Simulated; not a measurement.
# Ta (P-1): further runs

One crystal, Ta, is run at these levels: r2SCAN; tasks: relaxation of cell and atoms.

Everything below comes from runs of the program. Logs are shortened: lines on timing, memory, paths and dates and some standing lists are left out, and cuts for length are marked.

### 1 The cell of the first run

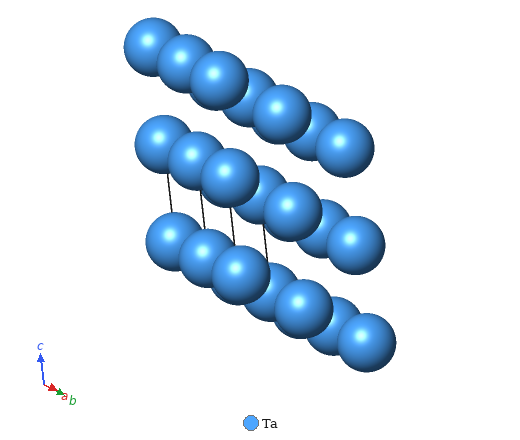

The structure, seen slightly off an axis (tantalum blue).

### 2 Relaxation of cell and atoms, r2SCAN (cell sheared at random, sigma 0.03, atoms nudged by 0.01 Å)

input.yaml reads:

```yaml
crystal:
  lattice:
    - [-1.71384034, 1.6638007, 1.605951]
    - [1.69320357, -1.68230212, 1.60381565]
    - [1.68622365, 1.65468543, -1.62445243]
  atoms:
    - { symbol: Ta, position: [0.0, 0.0, 0.0] }
hamiltonian:
  xc: r2scan
  pseudopotentials: { kind: paw }
kpoints:
  mp_grid: { grid: [11, 11, 11] }
scf:
  occupations: { method: fermi_dirac, width: 0.05 }
output:
  forces: true
  stress: true
  eigenvalues: true
  write_density: true
  write_potential: true
  elf: true
  volumetric_format: npy
relax:
  f_tol: 0.01
  max_steps: 40
  cell: { stress_tol: 0.05 }
```

Potentials or basis: built-in PAW.

The run is started by

```sh
dft run input.yaml --threads 2 --pin off --max-ram 5632MiB --backend cpu --events-out ev --progress --plain --runs-dir out
```

Standard output:

```text
Warning: RAYON_NUM_THREADS=2 ignored (pool sized by the plan → 2); use --threads N
Engine: dft, aarch64-unknown-linux-gnu
Pseudopotentials: kind: paw
Pseudopotential: Ta, paw, valence charge 13, recommended cutoff 500 eV (meta_gga), Ta.paw
Functional definition: r2SCAN
  parameter k0 = 0.174
  parameter k1 = 0.065
  parameter a1 = 4.9479
  exchange = r2scan_x(k0 = k0, k1 = k1, a1 = a1)
  correlation = r2scan_c
Crystal: 1 atoms, lattice volume = 17.996 Å³
Basis set: ecut = 500 eV, 449 PW (Γ), exchange–correlation on 96×96×96 points (64 copies of the dense FFT grid, shifted against one another)
Bands: 11, of which v1, the nominal top of the filled ones, is band 7 counted from 1 (6 counted from 0)
Symmetry: 2 space group operations
Space group: P-1 (ITA 2), of the structure as read, at distance tolerance 2.6e-5 Å
k-points: 666 of 1331
Non-local potential: Ta, projectors of the file, l = 0: 3, l = 1: 2, l = 2: 2, l = 3: 1
PAW form: soft (Blöchl's): semilocal exchange-correlation on the pseudo side does not see the compensation charge
PAW frozen core: Ta, regenerated for the run's functional (the file was generated under x = pbe(κ = 0.804, μ = 0.2195149727645171), c = pbe(β = 0.06672455060314922))
PAW one-centre angular grid: Ta, 590 points (default); XC on 160 Gauss nodes
Initial density: superposition of atomic densities (neutral atoms: chi_scale 0, normalization atom), corrected by the library's trained network
Initial wavefunctions: pseudopotential atomic-orbital guess
Functional: x = r2scan, c = r2scan; τ floored in thin density (d = 2e-4 eV/Å³)
SCF iter   1: F=—  HF=-9944.296077 eV  |F-HF|=—  |Δ(HF+E_count)|=         —  Δρ=6.14e-3  dr2=1.79e-3  dr2_τ=1.53e-2  ethr=1.77e-3  ⟨swp⟩=6.0  Hψ=44515  notcnv=0
preconditioner: auto → none  [metal: Δε(μ)=0.004 eV  Ē_g=8.764 eV  σ=0.050 eV  W_gap=0.02  n_scr=0 (ndim 8)  ℏωp=19.6 eV  f_vac=0.000  D(μ)=1.18/eV (n_scr^D=12)]
SCF iter   2: F=—  HF=-9944.313145 eV  |F-HF|=—  |Δ(HF+E_count)|=   1.71e-2  Δρ=3.46e-3  dr2=5.96e-4  dr2_τ=2.20e-4  ethr=1.38e-5  ⟨swp⟩=2.1  Hψ=19230  notcnv=0  defer=69
SCF iter   3: F=—  HF=-9944.313891 eV  |F-HF|=—  |Δ(HF+E_count)|=   7.46e-4  Δρ=4.42e-4  dr2=1.32e-5  dr2_τ=1.35e-5  ethr=4.58e-6  ⟨swp⟩=2.8  Hψ=11548  notcnv=0  defer=69
SCF iter   4: F=—  HF=-9944.313893 eV  |F-HF|=—  |Δ(HF+E_count)|=   2.78e-6  Δρ=1.03e-4  dr2=7.50e-7  dr2_τ=4.78e-7  ethr=1.02e-7  ⟨swp⟩=2.9  Hψ=11923  notcnv=0  defer=69
SCF iter   5: F=—  HF=-9944.313894 eV  |F-HF|=—  |Δ(HF+E_count)|=   3.97e-7  Δρ=4.62e-5  dr2=1.45e-7  dr2_τ=4.64e-8  ethr=5.77e-9  ⟨swp⟩=1.9  Hψ=8815  notcnv=0  defer=69
SCF iter   6: F=-9944.313894 eV  HF=-9944.313894 eV  |F-HF|=2.32e-9  |Δ(HF+E_count)|=   6.77e-8  Δρ=7.23e-6  dr2=4.15e-9  dr2_τ=2.33e-9  ethr=7.69e-10  ⟨swp⟩=9.3  Hψ=45139  notcnv=0
SCF 1 converged in 6 iterations: F = -9944.313894 eV  dr2 = 4.15e-9
relax step   1: F+E_penalty+E_count = -9944.31389375 eV  Δ(F+E_penalty+E_count) = +0.000e0 eV  max|allowed force component| = 0.000e0 eV/Å  Δτ_max = 0.0000 Å  P = +0.481 GPa  Ω = 17.996 Å³  (6 SCF iters, dr2 threshold 1.00e-7 eV, accepted)
Crystal: 1 atoms, lattice volume = 18.114 Å³
Basis set: ecut = 500 eV, 453 PW (Γ), exchange–correlation on 96×96×96 points (64 copies of the dense FFT grid, shifted against one another)
Initial density: handed on by an earlier stage of this run
Initial wavefunctions: those handed on with the density
iter 1 solved again at ethr=4.26e-5 eV; its pass at ethr=3.10e-3 eV (dr2=5.54e-3 eV) is discarded
SCF iter   1: F=—  HF=-9944.285235 eV  |F-HF|=—  |Δ(HF+E_count)|=         —  Δρ=6.61e-3  dr2=5.75e-3  dr2_τ=3.56e-2  ethr=4.26e-5  ⟨swp⟩=1.3  Hψ=55315  notcnv=0
preconditioner: auto → none  [metal: Δε(μ)=0.013 eV  Ē_g=8.704 eV  σ=0.050 eV  W_gap=0.07  n_scr=0 (ndim 8)  ℏωp=19.5 eV  f_vac=0.000  D(μ)=1.11/eV (n_scr^D=12)]
SCF iter   2: F=—  HF=-9944.322502 eV  |F-HF|=—  |Δ(HF+E_count)|=   3.73e-2  Δρ=3.26e-3  dr2=8.31e-4  dr2_τ=1.13e-4  ethr=4.26e-5  ⟨swp⟩=2.0  Hψ=14002  notcnv=0
SCF iter   3: F=—  HF=-9944.323038 eV  |F-HF|=—  |Δ(HF+E_count)|=   5.36e-4  Δρ=1.77e-3  dr2=2.34e-4  dr2_τ=1.08e-5  ethr=6.39e-6  ⟨swp⟩=1.0  Hψ=7326  notcnv=0
SCF iter   4: F=—  HF=-9944.323243 eV  |F-HF|=—  |Δ(HF+E_count)|=   2.06e-4  Δρ=6.04e-5  dr2=4.48e-7  dr2_τ=1.18e-7  ethr=1.80e-6  ⟨swp⟩=3.0  Hψ=11809  notcnv=0
SCF iter   5: F=—  HF=-9944.323244 eV  |F-HF|=—  |Δ(HF+E_count)|=   4.18e-7  Δρ=1.46e-5  dr2=2.46e-8  dr2_τ=8.87e-9  ethr=7.69e-10  ⟨swp⟩=10.7  Hψ=53458  notcnv=0
SCF iter   6: F=-9944.323244 eV  HF=-9944.323244 eV  |F-HF|=9.31e-10  |Δ(HF+E_count)|=   6.01e-9  Δρ=4.08e-6  dr2=1.56e-9  dr2_τ=1.63e-10  ethr=1.89e-10  ⟨swp⟩=5.9  Hψ=38794  notcnv=0
SCF 2 converged in 6 iterations: F = -9944.323244 eV  dr2 = 1.56e-9
relax step   2: F+E_penalty+E_count = -9944.32324380 eV  Δ(F+E_penalty+E_count) = -9.350e-3 eV  max|allowed force component| = 0.000e0 eV/Å  Δτ_max = 0.0000 Å  P = -1.027 GPa  Ω = 18.114 Å³  energy of the carried Pulay correction = -3.485e-5 eV  (6 SCF iters, dr2 threshold 1.00e-7 eV, accepted)
[... 16 lines left out ...]
SCF iter   4: F=-9944.324746 eV  HF=-9944.324746 eV  |F-HF|=1.66e-9  |Δ(HF+E_count)|=   1.06e-6  Δρ=3.05e-6  dr2=1.11e-9  dr2_τ=8.24e-10  ethr=7.69e-10  ⟨swp⟩=7.3  Hψ=46171  notcnv=0
SCF 4 converged in 4 iterations: F = -9944.324746 eV  dr2 = 1.11e-9
relax step   4: F+E_penalty+E_count = -9944.32474602 eV  Δ(F+E_penalty+E_count) = -2.948e-4 eV  max|allowed force component| = 0.000e0 eV/Å  Δτ_max = 0.0000 Å  P = -0.074 GPa  Ω = 18.022 Å³  energy of the carried Pulay correction = -2.399e-6 eV  (4 SCF iters, dr2 threshold 1.00e-7 eV, accepted)
Crystal: 1 atoms, lattice volume = 18.016 Å³
iter 1 solved again at ethr=3.86e-9 eV; its pass at ethr=3.10e-3 eV (dr2=5.02e-7 eV) is discarded
SCF iter   1: F=—  HF=-9944.324745 eV  |F-HF|=—  |Δ(HF+E_count)|=         —  Δρ=7.69e-5  dr2=7.68e-7  dr2_τ=6.68e-6  ethr=3.86e-9  ⟨swp⟩=3.8  Hψ=55001  notcnv=0
preconditioner: auto → none  [metal: Δε(μ)=0.027 eV  Ē_g=8.758 eV  σ=0.050 eV  W_gap=0.13  n_scr=0 (ndim 8)  ℏωp=19.6 eV  f_vac=0.000  D(μ)=1.21/eV (n_scr^D=12)]
SCF iter   2: F=—  HF=-9944.324754 eV  |F-HF|=—  |Δ(HF+E_count)|=   8.24e-6  Δρ=3.83e-5  dr2=1.17e-7  dr2_τ=1.98e-8  ethr=3.86e-9  ⟨swp⟩=2.0  Hψ=11111  notcnv=0
SCF iter   3: F=-9944.324754 eV  HF=-9944.324754 eV  |F-HF|=2.92e-8  |Δ(HF+E_count)|=   8.39e-8  Δρ=2.17e-5  dr2=3.57e-8  dr2_τ=1.87e-9  ethr=3.59e-10  ⟨swp⟩=8.7  Hψ=43158  notcnv=0
SCF 5 converged in 3 iterations: F = -9944.324754 eV  dr2 = 3.57e-8
relax step   5: F+E_penalty+E_count = -9944.32475362 eV  Δ(F+E_penalty+E_count) = -7.596e-6 eV  max|allowed force component| = 0.000e0 eV/Å  Δτ_max = 0.0000 Å  P = +0.001 GPa  Ω = 18.016 Å³  energy of the carried Pulay correction = +1.090e-7 eV  (3 SCF iters, dr2 threshold 4.67e-8 eV, accepted)
Initial wavefunctions: pseudopotential atomic-orbital guess (no wavefunctions were taken with the density)
iter 1 solved again at ethr=2.72e-8 eV; its pass at ethr=3.10e-3 eV (dr2=3.53e-6 eV) is discarded
SCF iter   1: F=—  HF=-9944.324767 eV  |F-HF|=—  |Δ(HF+E_count)|=         —  Δρ=1.08e-4  dr2=2.11e-7  dr2_τ=1.72e-6  ethr=2.72e-8  ⟨swp⟩=3.4  Hψ=66286  notcnv=0
preconditioner: auto → none  [metal: Δε(μ)=0.028 eV  Ē_g=8.758 eV  σ=0.050 eV  W_gap=0.14  n_scr=0 (ndim 8)  ℏωp=19.6 eV  f_vac=0.000  D(μ)=1.21/eV (n_scr^D=12)]
SCF iter   2: F=—  HF=-9944.324769 eV  |F-HF|=—  |Δ(HF+E_count)|=   1.70e-6  Δρ=5.39e-5  dr2=5.67e-8  dr2_τ=8.96e-8  ethr=1.62e-9  ⟨swp⟩=2.2  Hψ=10866  notcnv=0
SCF iter   3: F=—  HF=-9944.324769 eV  |F-HF|=—  |Δ(HF+E_count)|=   4.10e-7  Δρ=2.80e-6  dr2=1.21e-9  dr2_τ=2.21e-10  ethr=4.36e-10  ⟨swp⟩=2.8  Hψ=11192  notcnv=0
SCF iter   4: F=—  HF=-9944.324769 eV  |F-HF|=—  |Δ(HF+E_count)|=  1.33e-10  Δρ=1.00e-6  dr2=1.28e-10  dr2_τ=9.67e-12  ethr=9.30e-12  ⟨swp⟩=2.0  Hψ=11278  notcnv=0
SCF iter   5: F=-9944.324769 eV  HF=-9944.324769 eV  |F-HF|=1.09e-11  |Δ(HF+E_count)|=  1.22e-10  Δρ=1.22e-7  dr2=9.95e-13  dr2_τ=4.95e-13  ethr=1.00e-12  ⟨swp⟩=4.0  Hψ=33248  notcnv=0
SCF 6 converged in 5 iterations: F = -9944.324769 eV  dr2 = 9.95e-13
relax step   6: F+E_penalty+E_count = -9944.32476914 eV  Δ(F+E_penalty+E_count) = -1.553e-5 eV  max|allowed force component| = 0.000e0 eV/Å  Δτ_max = 0.0000 Å  P = +0.001 GPa  Ω = 18.016 Å³  stress off target by 1.17e-2 GPa  SCF on the basis re-selected at this cell (its energy is not comparable with the rows above)  (5 SCF iters)
basis re-selected at this cell: Δ(F+E_penalty+E_count) = -1.553e-5 eV, ΔP = +0.001 GPa vs the last step (what re-selecting the basis moved, of the pressure what is left beyond the Pulay correction that the steps carried, after the strain that the cell walked since its last selection, with what the two solves' SCF thresholds leave and, on support functions, any second-order correction that the steps lacked; it is no measure of the basis error at this ecutwfc). This SCF's stress stands 1.17e-2 GPa from its target on what of the cell is left free (relax.cell.stress_tol is 5.00e-2 GPa) and its largest allowed force component is 0.00e0 eV/Å (relax.f_tol is 1.00e-2 eV/Å): within both
SCF converged after 5 iterations
Free energy (F): -9944.324769 eV
Harris-Foulkes:  -9944.324769 eV  (|F-HF|=1.09e-11)
Internal energy: -9944.314893 eV  (E = F + TS)
E sigma→0 (E₀):  -9944.319831 eV
Entropy (-TS):   -0.009876 eV (-9.876 meV/atom)
Fermi energy:    18.453164 eV
--- Per-component energies (eV) ---
  E_band       = -116.494666
  E_kinetic    = 366.976357
  E_local      = -547.775984  (includes V_loc(G=0)·N_el)
  E_nonlocal   = 15.044668
  E_hartree    = 190.310299
  E_xc         = -204.416361
  E_vxc        = -222.084969  (∫ρ·V_xc dr)
  E_paw        = -8423.014690  (= ΣΔE_a)
  E_vpaw       = -120.503425  (= ΣTr[D̂ρ^β])
  E_aug_tail   = 0.000085  (compensation charges beyond the density's cutoff)
  E_vtau       = 11.227993  (kinetic-family band-sum trace: ∫τ·v_τ [+ j·A + Jᵃ·Aᵃ] dr)
  E_ewald      = -1340.682987
  E_core_change = -0.756280  (= ΣΔE_core)
  E_smearing   = -0.009876  (= −TS)
  E_closure    = 0.000000  (closes the sum)
  Σ components = -9944.324769   (vs F -9944.324769, Δ=0.00e0)
--- Forces (eV/Å), atoms counted from 1 ---
  atom   1  Ta     0.00000000     0.00000000     0.00000000
  max |Σ_I F_I| component: 0.00e0 eV/Å
--- Stress (GPa, compression-positive) ---
        0.006383       0.001450       0.001690
        0.001450       0.009228       0.001548
        0.001690       0.001548      -0.011414
  P = ⅓ Tr σ = 0.0014 GPa (0.014 kbar)
--- Band table (eV; the first three rows and the last of 666) ---
  k-point 0: bands = ["-50.4187", "-15.6843", "-15.6842", "-15.6842", "10.1863", "19.3216", "19.3223", "19.3258", "22.8035", "22.8088", "33.7561"]
  k-point 1: bands = ["-50.4087", "-15.7902", "-15.7167", "-15.6848", "10.5653", "19.0741", "19.2353", "19.6948", "22.4374", "22.8033", "34.0877"]
  k-point 2: bands = ["-50.3818", "-16.0673", "-15.8027", "-15.6866", "11.5941", "18.4746", "18.8170", "20.7813", "22.0597", "22.8553", "34.5351"]
  k-point 665: bands = ["-50.3082", "-16.6976", "-16.0393", "-15.7828", "14.5036", "17.0651", "17.9105", "22.8514", "23.4945", "25.8853", "32.0177"]
--- Relaxed structure (5 steps of the walk, 5 accepted, 1 SCFs on fresh bases) ---
  F+E_penalty+E_count = -9944.32476914 eV   max|allowed force component| = 0.000e0 eV/Å   (the final SCF, on the basis selected at the relaxed cell)
  cell:  # Å, volume = 18.0155 Å³
    - [-1.6513465318052998, 1.6512475270931894, 1.6517526239937907]
    - [1.6513161827896914, -1.6512752805305464, 1.6517495899037589]
    - [1.6513170369414896, 1.6512464084011953, -1.6517870681031563]
  atoms:
    - { symbol: Ta, position: [0.0, 0.0, 0.0] }
```

Wall time 1.8 min (2 threads of Arm Neoverse N1, shared host); peak memory 0.53 GiB.

What came out:

```yaml
Free_energy: -9944.3248 eV
Relaxed_volume: 18.02 Å³/atom
Relaxed_cell: a = 2.860 Å, b = 2.860 Å, c = 2.860 Å, α = 109.48°, β = 109.48°, γ = 109.46°
Space_group_after_relaxing_to_0.05_Å: Im-3m (No. 229)
Energy_gained_by_relaxing: 10.9 meV/atom
Ionic_steps: 6
Pressure_after_relaxing: 0.0 GPa
Band_gap_on_the_k_mesh: none (metal or under the smearing width)
```

Step by step:
| step | energy change (eV) | largest force (eV/Å) | volume (Å³) |
| --- | --- | --- | --- |
| 1 | 0.0000 | 0.0000 | 18.00 |
| 2 | -0.0093 | 0.0000 | 18.11 |
| 3 | -0.0106 | 0.0000 | 17.93 |
| 4 | -0.0109 | 0.0000 | 18.02 |
| 5 | -0.0109 | 0.0000 | 18.02 |
| 6 | -0.0109 | 0.0000 | 18.02 |

Final structure:
```
CELL_PARAMETERS angstrom
-1.65135 1.65125 1.65175
1.65132 -1.65128 1.65175
1.65132 1.65125 -1.65179
ATOMIC_POSITIONS crystal
Ta 0.00000 0.00000 0.00000
```

Levels at points of the mesh, in eV from the Fermi level:
| k point | band 5 | band 6 | band 7 | band 8 | band 9 | band 10 |
| --- | --- | --- | --- | --- | --- | --- |
| (0.00, 0.00, 0.00) | -8.27 | 0.87 | 0.87 | 0.87 | 4.35 | 4.36 |

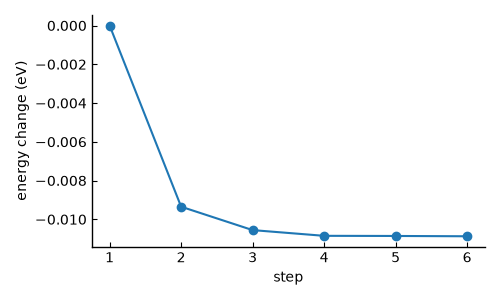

Energy along the run.

The maps below are laid out on the conventional cell.

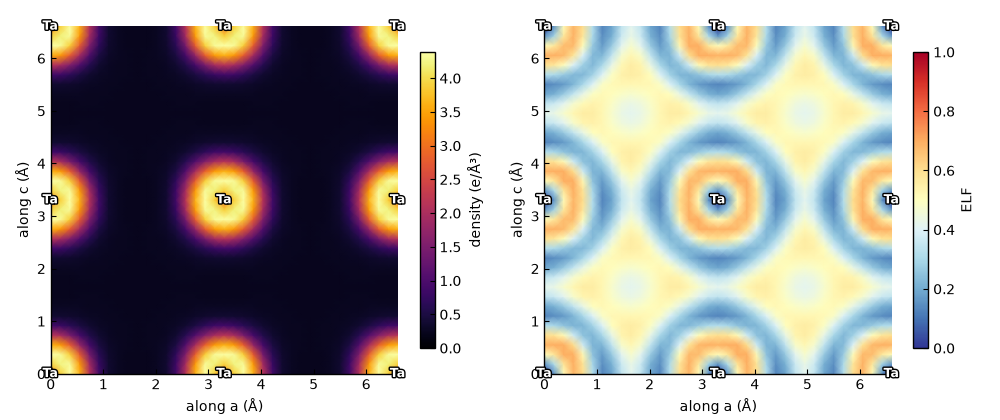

Density (left) and ELF (right) in the ac plane at y = 0.000 (fractional), which holds Ta. Only atoms in the plane are labelled. Both are smooth PAW fields of the valence electrons: close to the nuclei they are not physical.

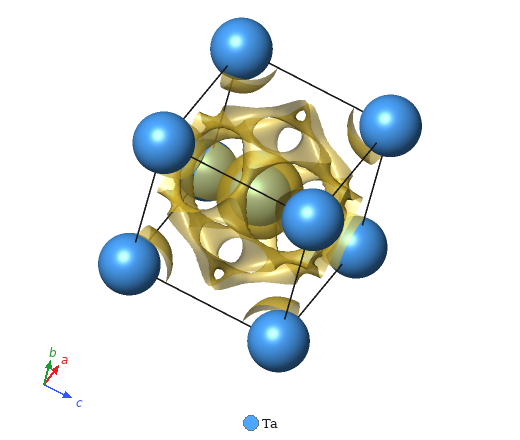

Surface of ELF = 0.50, just under the lower of the main maxima, in one cell; it is cut at the cell's faces.

ELF peaks at 0.56 between the atoms, 1.8 Å from Ta.

Caveat: the plane-wave basis is chosen anew once the cell has moved, so the energies of steps on either side of that aren't comparable; the PAW data sets come from PBE, with cores solved anew for the run's functional, which leaves a small shift of forces and pressure. The run has no spin-orbit coupling, so splittings on Ta are missing.

### 3 Relaxation of cell and atoms, r2SCAN, target pressure 2 GPa, at which the enthalpy is minimised (cell sheared at random, sigma 0.03, atoms nudged by 0.01 Å)

Edit input.yaml of step 2 so:

```diff
@@ -18,6 +18,2 @@
   eigenvalues: true
-  write_density: true
-  write_potential: true
-  elf: true
-  volumetric_format: npy
 relax:
@@ -25,2 +21,2 @@
   max_steps: 40
-  cell: { stress_tol: 0.05 }
+  cell: { stress_tol: 0.05, p_target: 2.0 }
```

Potentials or basis: built-in PAW.

The run is started by

```sh
dft run input.yaml --threads 2 --pin off --max-ram 5632MiB --backend cpu --events-out ev --progress --plain --runs-dir out
```

Wall time 87 s (2 threads of Arm Neoverse N1, shared host); peak memory 0.53 GiB.

The run converged. Its results:

```
Free energy                                            : -9944.3237 eV
Relaxed volume                                         : 17.84 Å³/atom
Relaxed cell                                           : a = 2.851 Å, b = 2.851 Å, c = 2.851 Å, α = 109.45°, β = 109.47°, γ = 109.50°
Space group after relaxing (to 0.05 Å)                 : Im-3m (No. 229)
Energy change on relaxing (the enthalpy is what falls) : -9.8 meV/atom
Ionic steps                                            : 5
Pressure after relaxing                                : 2.0 GPa
Band gap on the k mesh                                 : none (metal or under the smearing width)
```

Step by step:
| step | energy change (eV) | largest force (eV/Å) | volume (Å³) |
| --- | --- | --- | --- |
| 1 | 0.0000 | 0.0000 | 18.00 |
| 2 | 0.0042 | 0.0000 | 17.41 |
| 3 | -0.0103 | 0.0000 | 17.90 |
| 4 | -0.0098 | 0.0000 | 17.84 |
| 5 | -0.0098 | 0.0000 | 17.84 |

Final structure:
```xyz
1
Lattice="-1.6467 1.6460 1.6455 1.6465 -1.6463 1.6455 1.6465 1.6461 -1.6457" Properties=species:S:1:pos:R:3 pbc="T T T"
Ta    0.0000    0.0000    0.0000
```

Levels at points of the mesh, in eV from the Fermi level:
| k point | band 3 | band 4 | band 5 | band 6 | band 7 | band 8 | band 9 | band 10 | band 11 |
| --- | --- | --- | --- | --- | --- | --- | --- | --- | --- |
| (0.00, 0.00, 0.00) | -34.10 | -34.10 | -8.31 | 0.86 | 0.87 | 0.87 | 4.38 | 4.39 | 15.34 |

Caveat: the plane-wave basis is chosen anew once the cell has moved, so the energies of steps on either side of that aren't comparable; the PAW data sets come from PBE, with cores solved anew for the run's functional, which leaves a small shift of forces and pressure. The run has no spin-orbit coupling, so splittings on Ta are missing.

(Part 1 of 2 ends here.)
